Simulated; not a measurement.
**Al2O3: density, localisation and related maps**

Input

```
crystal:
  lattice:
    - [2.8843249483, 0.0, 0.0]
    - [-1.4421624742, 2.497898678, 0.0]
    - [0.0, 0.0, 9.2433869154]
  atoms:
    - { symbol: Al, position: [0.0, 0.0, 0.85000767] }
    - { symbol: Al, position: [0.0, 0.0, 0.14999233] }
    - { symbol: O, position: [0.3333333333, 0.6666666667, 0.77768308] }
    - { symbol: O, position: [0.6666666667, 0.3333333333, 0.0] }
    - { symbol: O, position: [0.3333333333, 0.6666666667, 0.22231692] }
hamiltonian:
  xc: pbe
  pseudopotentials: { kind: paw }
kpoints:
  mp_grid: { grid: [9, 9, 3] }
scf:
  occupations: { method: fermi_dirac, width: 0.05 }
output:
  forces: true
  stress: true
  eigenvalues: true
  write_density: true
  write_potential: true
  elf: true
  volumetric_format: npy
relax:
  f_tol: 0.01
  max_steps: 40
```

Launched as:

```sh
dft run input.yaml --threads 2 --pin off --max-ram 5632MiB --backend cpu --events-out ev --progress --plain --runs-dir out
```

Below, planes, directions and counts refer to the conventional cell (a = 2.88 Å, b = 2.88 Å, c = 9.24 Å, α = 90.00°, β = 90.00°, γ = 120.00°).

The fields are those of the relaxed geometry.

Space group P-6m2; a cell that goes back to a database of computed crystals (as listed there, or changed since), not necessarily the ambient phase.

Level of theory: Kohn-Sham DFT of a periodic cell, PBE, built-in PAW.

The density is the valence pseudo-density of a PAW calculation; it isn't the true density close to the nuclei.

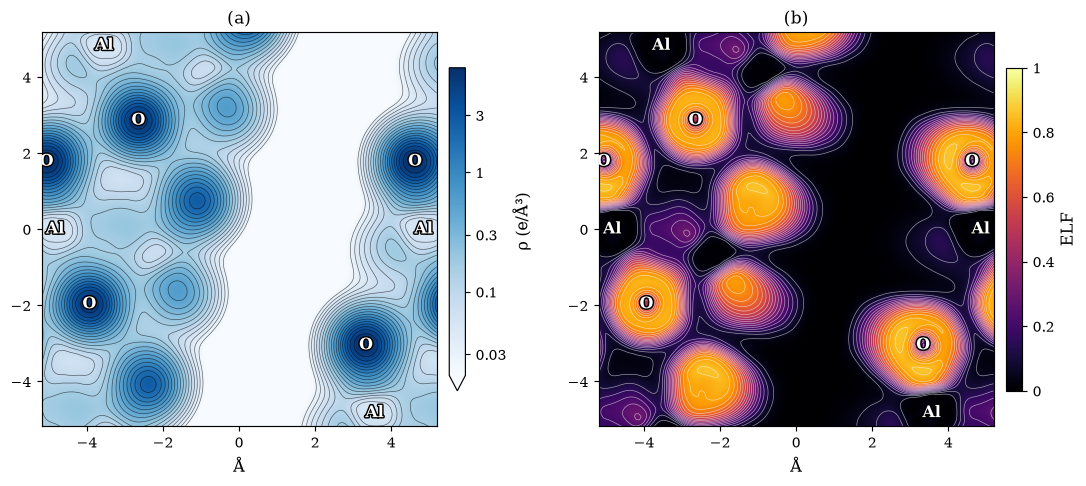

Figure 1. (a) valence pseudo-density; (b) electron localisation function on the (111) plane of the conventional cell.

> Describe what can be read from this map.

- The plane passes through Al and O nuclei.
- Atoms just off the plane (Al, 0.4 Å away and O, 0.5 Å away) can leave unmarked features too.
- Al–O (1.80 Å): ρ at the midpoint is about 0.74 e/Å³; the ELF peaks at about 0.85 in the valence shell of O, 0.7 Å from its nucleus, and is about 0.85 at the midpoint.
- The density dies away to nearly zero in the voids.
- The ELF also peaks beside O, away from the bonds: lone-pair regions.

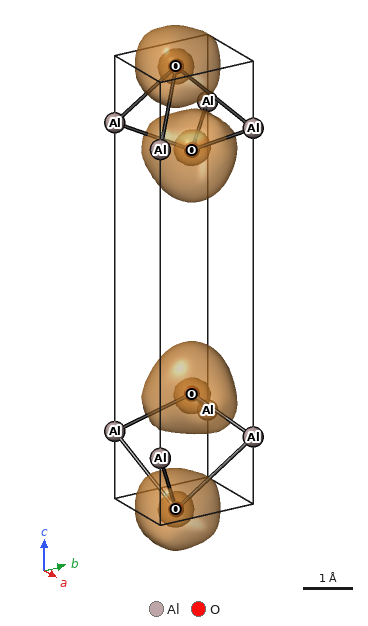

Figure 2. Isosurface of the ELF at 0.7 (orange), seen slightly off an axis. Only the valence region is drawn (cores and ρ < 0.01 e/Å³ removed). Sticks mark near contacts.

> Where are the electrons localised?

The ELF exceeds this value in two regions on O in which the atom's valence shell and bonds are merged and one region wrapped around O (its valence shell), counted in one cell of 5 atoms. Regions shared between cells count once.

> Does the calculation give a band gap?

It is gapped, with a Kohn–Sham gap of 4.8 eV on the k-point mesh, an upper bound to the gap of this method.

Timing: the PBE relaxation behind this (5 atoms in its input) took 2.1 s (wall time) on 2 threads of AMD EPYC 9B45 (Zen 5), with a peak memory of 0.42 GiB. The host was shared, and the program was a development build.
